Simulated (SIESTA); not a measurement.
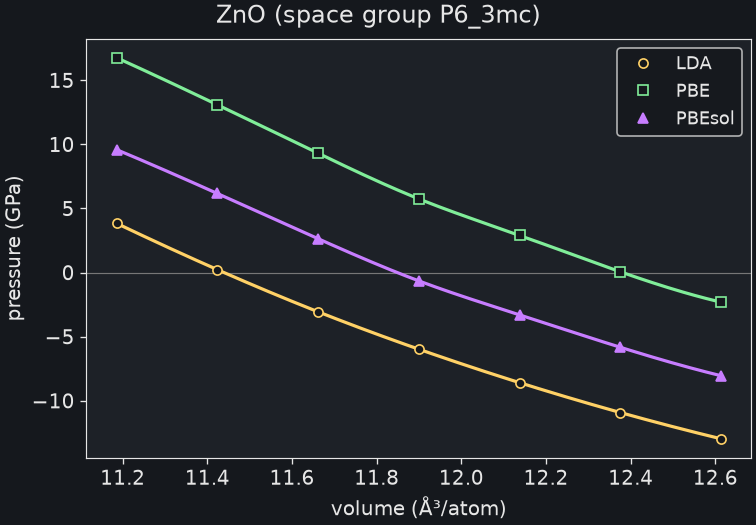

The picture above shows the pressure against volume, with one curve for each functional, for ZnO (space group P6_3mc).

Method: DFT in numerical atomic orbitals with pseudopotentials, no spin polarisation; energies at scaled volumes of the given cell, shape and fractions fixed, counted from the fit's minimum, third-order Birch-Murnaghan fit (SIESTA 5.4.2). All runs: no spin polarisation.

```tsv
setting	value
k mesh	9×9×5
occupations	Fermi–Dirac
smearing width	0.05 eV
potentials	PseudoDojo 0.4 standard, converted to PSML, two zetas on semicore shells
```

Q: Order the curves by fitted equilibrium volume, smallest first.

A: LDA 11.438, PBEsol 11.856, PBE 12.382 Å³/atom.

Q: Order the curves by fitted bulk modulus, smallest first.

A: PBE 136.1, PBEsol 150.2, LDA 165.1 GPa.

Q: For LDA: read off the course of the pressure.

A: It falls from 3.84 GPa at volume 11.19 Å³/atom to −12.97 GPa at 12.61 Å³/atom, and changes sign near 11.44 Å³/atom.

Q: For PBE: what does the pressure do across the range?

A: It falls from 16.76 GPa at volume 11.19 Å³/atom to −2.31 GPa at 12.61 Å³/atom, and changes sign near 12.38 Å³/atom.

Q: For PBEsol: read off the course of the pressure.

A: It falls from 9.59 GPa at volume 11.19 Å³/atom to −8.05 GPa at 12.61 Å³/atom, and changes sign near 11.85 Å³/atom.

Keep in mind: mulliken charges mean little with such far-reaching orbitals; short basis over semicore shells; valence orbitals made in semicore potential; the atomic fractions, and in a volume scan the shape, are frozen while scaling, which makes layered, chain and framework solids too stiff.

Wall time of the runs with 4 atoms in the input: PBEsol single point (7 runs), 30 to 33 s each; LDA single point (7 runs), 32 to 34 s each; PBE single point (7 runs), 37 to 41 s each; PBEsol equation of state, 3.7 min; LDA equation of state, 3.9 min; PBE equation of state, 4.5 min. They ran on one thread of Arm Neoverse V1 or Arm Neoverse V2. Each time covers all that its run computed. The hosts were shared with other jobs.
